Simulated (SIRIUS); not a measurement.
**Energy of NiSi$_{2}$ along an even scaling of the cell**

System: NiSi$_{2}$ (Fm-3m, 3 atoms in the cell).
Method: Kohn-Sham DFT of a periodic cell, PBEsol, dojo-sr-pbesol-0.4.1-standard, spin-polarised (SIRIUS 7.12.0).

The 7 runs differ only in the geometry, by an even scaling of the cell at fixed fractional positions. The structure derives from an entry of the Crystallography Open Database.

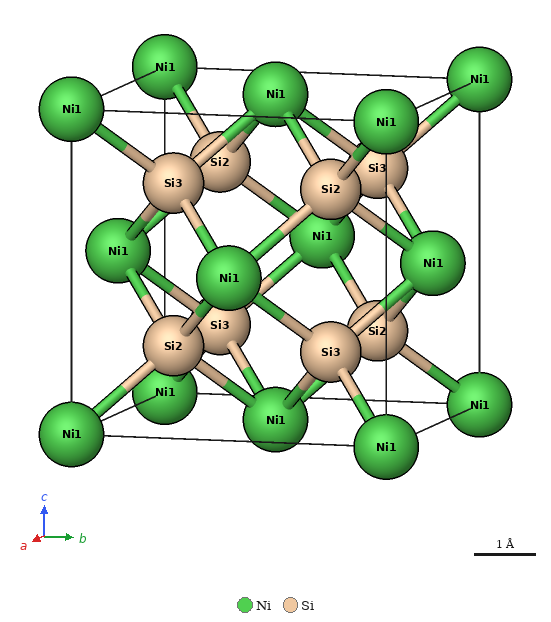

Figure 1. The structure of run 4 (ball-and-stick view of the cell 4 times as large as that of the calculation, set on its symmetry axes, seen slightly off an axis; atoms are numbered from 1 in the order of the input). An atom can appear more than once, as a periodic image.

### Input of run 4
```
{
  "control": {
    "processing_unit": "cpu",
    "verbosity": 2,
    "num_bands_to_print": 21,
    "print_forces": true,
    "print_stress": true
  },
  "parameters": {
    "electronic_structure_method": "pseudopotential",
    "xc_functionals": ["XC_GGA_X_PBE_SOL", "XC_GGA_C_PBE_SOL"],
    "gk_cutoff": 9.9,
    "pw_cutoff": 19.8,
    "ngridk": [9, 9, 9],
    "shiftk": [0, 0, 0],
    "smearing": "fermi_dirac",
    "smearing_width": 0.0018374661,
    "num_bands": 21,
    "num_mag_dims": 1,
    "num_dft_iter": 100,
    "energy_tol": 1e-08,
    "density_tol": 1e-06
  },
  "iterative_solver": {
    "type": "davidson",
    "min_tolerance": 1e-10
  },
  "mixer": {
    "type": "anderson",
    "beta": 0.5,
    "max_history": 8
  },
  "settings": {
    "tol_ne": 1e-10,
    "pseudo_grid_cutoff": 6.5,
    "smooth_initial_mag": true
  },
  "unit_cell": {
    "lattice_vectors": [
      [0.0, 5.107929714863, 5.107929714863],
      [5.107929714863, 0.0, 5.107929714863],
      [5.107929714863, 5.107929714863, 0.0]
    ],
    "atom_coordinate_units": "lattice",
    "atom_types": ["Ni", "Si"],
    "atom_files": {
      "Ni": "Ni.json",
      "Si": "Si.json"
    },
    "atoms": {
      "Ni": [
        [0.0, 0.0, 0.0, 0.0, 0.0, 1.0]
      ],
      "Si": [
        [0.75, 0.75, 0.75, 0.0, 0.0, 0.0],
        [0.25, 0.25, 0.25, 0.0, 0.0, 0.0]
      ]
    }
  }
}
```

Command:
```bash
upf_to_json Ni.upf
upf_to_json Si.upf
OMP_NUM_THREADS=4 sirius.scf --input=sirius.json --output=out.json --task=0
```

Lattice vectors (Å) and fractional positions of run 4:
```
   0.000000    2.703000    2.703000
   2.703000    0.000000    2.703000
   2.703000    2.703000    0.000000
Ni  0.000000  0.000000  0.000000
Si  0.750000  0.750000  0.750000
Si  0.250000  0.250000  0.250000
```

Run 2 differs from it as follows:
```diff
-      [0.0, 5.107929714863, 5.107929714863],
-      [5.107929714863, 0.0, 5.107929714863],
-      [5.107929714863, 5.107929714863, 0.0]
+      [0.0, 5.038895175115, 5.038895175115],
+      [5.038895175115, 0.0, 5.038895175115],
+      [5.038895175115, 5.038895175115, 0.0]
```

### Results, with one run withheld

```tsv
run	volume per atom (Å³)	free energy per atom, from the lowest run given (meV)	pressure (GPa)
1	12.376	20.15	9.62
2	12.639	?	?
3	12.902	1.04	2.24
4	13.166	0.00	−0.95
5	13.429	3.96	−3.84
6	13.692	12.46	−6.48
7	13.956	25.08	−8.86
```

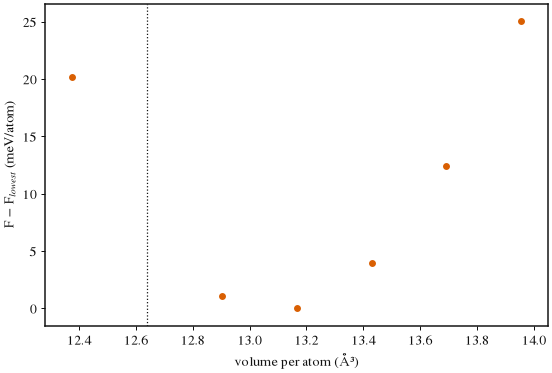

Figure 2. Free energy per atom of the runs given; the dotted line marks run 2.

What should run 2 give?

A cubic polynomial in V^(−2/3) (the Birch–Murnaghan form), fitted to the 6 runs given, misses them by at most 0.01 meV per atom. With x = V^(−2/3) − 0.17871 Å⁻², it reads F = 0.59956 − 1213.6 x + 4.4094e+05 x² − 1.7459e+05 x³ (meV per atom). At run 2 it gives 7.56 meV per atom, and the run itself gives 7.57. The slope of the fit gives a pressure −dF/dV of 5.76 GPa there, and the run prints 5.74 GPa. The fit has its minimum at 13.085 Å³ per atom, where V d²F/dV² gives 155 GPa: the bulk modulus at this level, since symmetry fixes the shape and the positions.

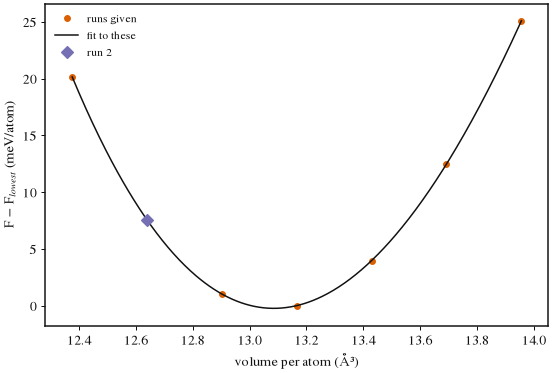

Figure 3. The fit and the withheld run.

### Some lines of the output (run 2)
```
[...]
[find] Efermi                         :       0.51722581
[find] Total energy                   :    -176.16284453 (Ha),    -352.32568907 (Ry)
[find] Free energy (E-TS)             :    -176.16318182 (Ha),    -352.32636363 (Ry)
[find] Efermi                         :       0.51720139
[find] Total energy                   :    -176.16284455 (Ha),    -352.32568910 (Ry)
[find] Free energy (E-TS)             :    -176.16318183 (Ha),    -352.32636367 (Ry)
[find] Efermi                         :       0.51720123
[find] Total energy                   :    -176.16284455 (Ha),    -352.32568911 (Ry)
[find] Free energy (E-TS)             :    -176.16318184 (Ha),    -352.32636368 (Ry)
[find] Efermi                         :       0.51720349
[find] Total energy                   :    -176.16284456 (Ha),    -352.32568911 (Ry)
[find] Efermi                         :       0.51720329
[find] Efermi                         :       0.51720325
[find] Efermi                         :       0.51720331
```

Notes: Points of doubt noted for this run: start moment lost.

Run times: 7 timed runs behind this (PBEsol single point; inputs of 3 atoms) took 35 to 56 s of wall time each (median 38 s), on 4 threads of Intel Xeon 6975P-C (Granite Rapids). The hosts were shared, so the times are rough.
